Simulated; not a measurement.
**Run report: NiSi, field-gradient calculation (part 2 of 2)**

Continued. System: NiSi (P-1, 4 atoms in the cell). Method: DFT, PBE, PAW with the program's default frozen-core files, scalar-relativistic, spin-polarised; cutoff 420 eV, 11×10×7 k-mesh, Fermi–Dirac smearing of 0.05 eV, collinear spins. The structure derives from an entry of the Crystallography Open Database. It belongs to a series of runs on one base structure; here: equal xy, yz and zx shear strains of -2 %, PAW files.

### File rho_z.tsv
```
# z_ang	rho[e/angstrom^3]	rho_spin[e/angstrom^3]
# format = dft-planar-average/11
# lattice	3.026620000	-0.030266200	-0.030266200
# lattice	-0.032735000	3.273500000	-0.032735000
# lattice	-0.046977600	-0.046977600	4.697760000
# sites	4
# site	14	1.457373268	1.582047668	3.925422648
# site	14	-0.007408368	-0.007408368	0.740836752
# site	28	1.480771871	1.605446271	1.585562347
# site	28	-0.030806971	-0.030806971	3.080697053
0.000000	3.139070e-1	2.585029e-8
0.146820	3.106351e-1	2.720993e-8
0.293639	3.041401e-1	3.189800e-8
0.440459	3.001719e-1	4.129530e-8
0.587279	3.070615e-1	5.458160e-8
0.734098	3.315003e-1	6.844700e-8
0.880918	3.948733e-1	7.716649e-8
1.027738	5.477871e-1	7.546298e-8
1.174557	8.835788e-1	5.706998e-8
1.321377	1.497678e0	1.187827e-8
1.468197	2.255175e0	-5.740269e-8
1.615016	2.624803e0	-1.009066e-7
1.761836	2.237329e0	-7.349534e-8
1.908656	1.453401e0	-1.247838e-8
2.055476	8.229426e-1	3.024693e-8
2.202295	4.990908e-1	4.904198e-8
2.349115	4.060248e-1	5.392070e-8
2.495935	4.990908e-1	4.904198e-8
2.642754	8.229426e-1	3.024693e-8
2.789574	1.453401e0	-1.247838e-8
2.936394	2.237329e0	-7.349534e-8
3.083213	2.624803e0	-1.009066e-7
3.230033	2.255175e0	-5.740269e-8
3.376853	1.497678e0	1.187827e-8
3.523672	8.835788e-1	5.706998e-8
3.670492	5.477871e-1	7.546298e-8
3.817312	3.948733e-1	7.716649e-8
3.964131	3.315003e-1	6.844700e-8
4.110951	3.070615e-1	5.458160e-8
4.257771	3.001719e-1	4.129530e-8
4.404590	3.041401e-1	3.189800e-8
4.551410	3.106351e-1	2.720993e-8
```

### File v_z.tsv
```
# z_ang	v_es[eV]	v_tot_up[eV]	v_tot_dn[eV]
# format = dft-planar-average/11
# xc	pbe
# density_cutoff_ev	1680
# datasets	Si=:simpson_from_first_knot:soft	Ni=:simpson_from_first_knot:soft
# lattice	3.026620000	-0.030266200	-0.030266200
# lattice	-0.032735000	3.273500000	-0.032735000
# lattice	-0.046977600	-0.046977600	4.697760000
# sites	4
# site	14	1.457373268	1.582047668	3.925422648
# site	14	-0.007408368	-0.007408368	0.740836752
# site	28	1.480771871	1.605446271	1.585562347
# site	28	-0.030806971	-0.030806971	3.080697053
0.000000	9.527827e0	-1.523265e0	-1.523265e0
0.146820	8.826949e0	-2.247235e0	-2.247235e0
0.293639	7.282083e0	-4.019833e0	-4.019833e0
0.440459	5.601983e0	-6.075177e0	-6.075176e0
0.587279	4.169946e0	-7.827797e0	-7.827796e0
0.734098	3.098734e0	-9.176926e0	-9.176925e0
0.880918	2.119182e0	-1.045426e1	-1.045426e1
1.027738	1.236186e0	-1.161791e1	-1.161790e1
1.174557	7.465978e-1	-1.224530e1	-1.224530e1
1.321377	8.860284e-1	-1.217280e1	-1.217280e1
1.468197	1.607071e0	-1.152936e1	-1.152936e1
1.615016	2.631082e0	-1.040539e1	-1.040539e1
1.761836	4.039843e0	-8.654109e0	-8.654108e0
1.908656	5.973487e0	-6.256700e0	-6.256699e0
2.055476	8.222609e0	-3.475273e0	-3.475272e0
2.202295	1.022113e1	-1.019869e0	-1.019868e0
2.349115	1.102721e1	-3.032874e-2	-3.032754e-2
2.495935	1.022113e1	-1.019869e0	-1.019868e0
2.642754	8.222609e0	-3.475273e0	-3.475272e0
2.789574	5.973487e0	-6.256700e0	-6.256699e0
2.936394	4.039843e0	-8.654109e0	-8.654108e0
3.083213	2.631082e0	-1.040539e1	-1.040539e1
3.230033	1.607071e0	-1.152936e1	-1.152936e1
3.376853	8.860284e-1	-1.217280e1	-1.217280e1
3.523672	7.465978e-1	-1.224530e1	-1.224530e1
3.670492	1.236186e0	-1.161791e1	-1.161790e1
3.817312	2.119182e0	-1.045426e1	-1.045426e1
3.964131	3.098734e0	-9.176926e0	-9.176925e0
4.110951	4.169946e0	-7.827797e0	-7.827796e0
4.257771	5.601983e0	-6.075177e0	-6.075176e0
4.404590	7.282083e0	-4.019833e0	-4.019833e0
4.551410	8.826949e0	-2.247235e0	-2.247235e0
```

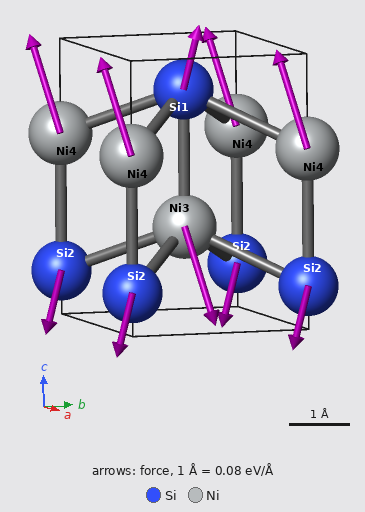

**Figure 1.** Forces on the atoms as pink arrows (ball-and-stick view of the cell of the calculation, seen slightly off an axis; atoms are numbered from 1 in the order of the input). The largest act on Ni3, Ni4 (0.14 eV/Å); Si1, Si2 (0.09 eV/Å). The geometry is not a stationary point of this energy.

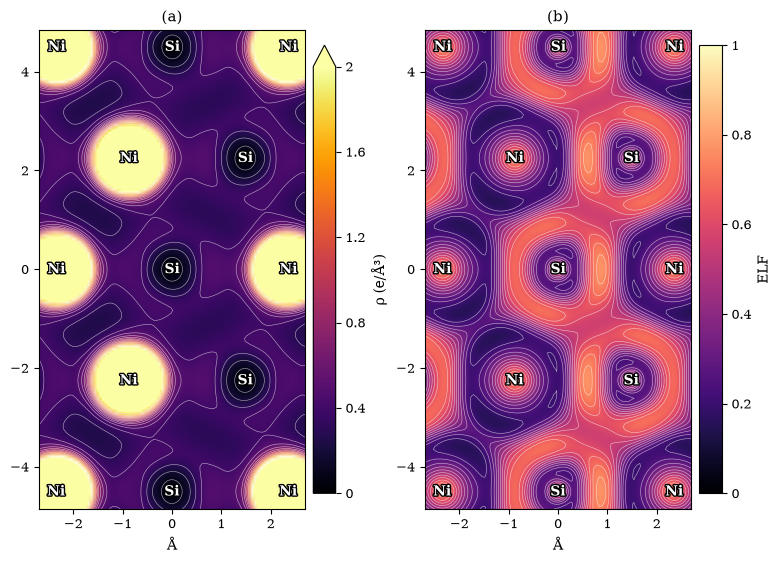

**Figure 2.** (a) valence pseudo-density; (b) ELF on the (110) plane of the conventional cell. Si–Ni (2.36 Å): the density is about 0.47 e/Å³ at the midpoint; the ELF is about 0.50 at the midpoint. Si–Ni (2.42 Å): ρ is about 0.4 e/Å³ halfway; the ELF is about 0.50 at the midpoint. Away from the nuclei the density in this plane falls to 0.25 e/Å³ at its lowest. The strong features right at Ni lie inside the PAW spheres (semicore, d or f shells) and say nothing about bonding. In a PAW calculation such maps are meaningful between the atoms, not at the nuclei.

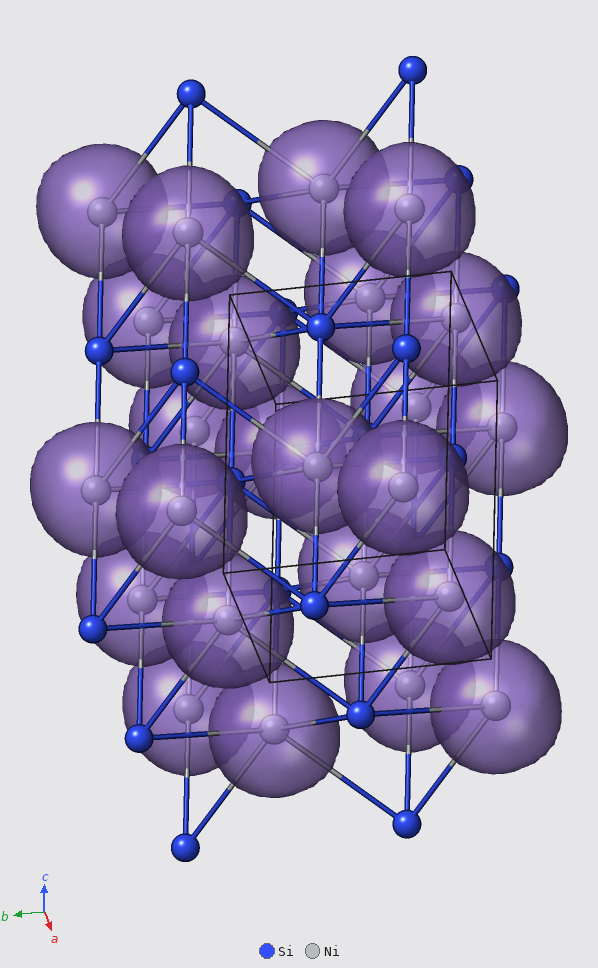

**Figure 3.** Isosurface of the valence electron density at 0.5 e/Å³ (purple), seen at an oblique angle. Sticks mark near contacts. The outline is the cell set on symmetry axes. At this value the density breaks into separate islands; it holds about 70 % of the electrons treated as valence (semicore included). It is pinched off along the Si–Ni (2.34 Å) and Si–Ni (2.40 Å) contacts. On the grid the lowest density along these lines, outside the cores, is 0.43 e/Å³ (Si–Ni, 2.34 Å) and 0.41 e/Å³ (Si–Ni, 2.40 Å).

The run was set up as follows.

### The input
```yaml
crystal:
  lattice:
    - [3.02662, -0.0302662, -0.0302662]
    - [-0.032735, 3.2735, -0.032735]
    - [-0.0469776, -0.0469776, 4.69776]
  atoms:
    - { symbol: Si, position: [0.5, 0.5, 0.8423] }
    - { symbol: Si, position: [0.0, 0.0, 0.1577] }
    - { symbol: Ni, position: [0.5, 0.5, 0.34422], spin: 1.5 }
    - { symbol: Ni, position: [0.0, 0.0, 0.65578], spin: 1.5 }
magnetization:
  spin_polarized: true
kpoints:
  mp_grid: { grid: [11, 10, 7] }
scf:
  occupations: { method: fermi_dirac, width: 0.05 }
hamiltonian:
  xc: pbe
  pseudopotentials: { kind: paw }
output:
  forces: true
  stress: true
  eigenvalues: true
  efg: { contact_densities: true }
  write_density: true
  write_potential: true
  elf: true
  volumetric_format: npy
```

Launched with:
```bash
dft run input.yaml --threads 1 --pin off --max-ram 6144MiB --backend cpu --events-out ev --progress --plain --runs-dir out
```

### Results in brief

| quantity | value |
| --- | --- |
| outcome | converged |
| space group (tolerance 0.01 Å) | P-1 (2) |
| electrons treated | 44 |
| free energy | −12952.8486 eV |
| Fermi energy | 15.699 eV |
| net moment of the cell | 0.00 μB |
| integrated absolute moment | 0.00 μB |
| pressure | 1.33 GPa |
| field gradient V_zz (10²¹ V/m²) | Si −3.40, Si −3.40, Ni −1.13, Ni −1.13 |
| largest force (length of the vector) | 0.143 eV/Å |
| hardware | 1 thread of Intel Xeon (Sapphire Rapids), 64 GiB of memory available, shared host |
| wall time | 1.7 min |
| peak memory | 0.98 GiB |

Warnings of the run: starting moments were lost or changed.
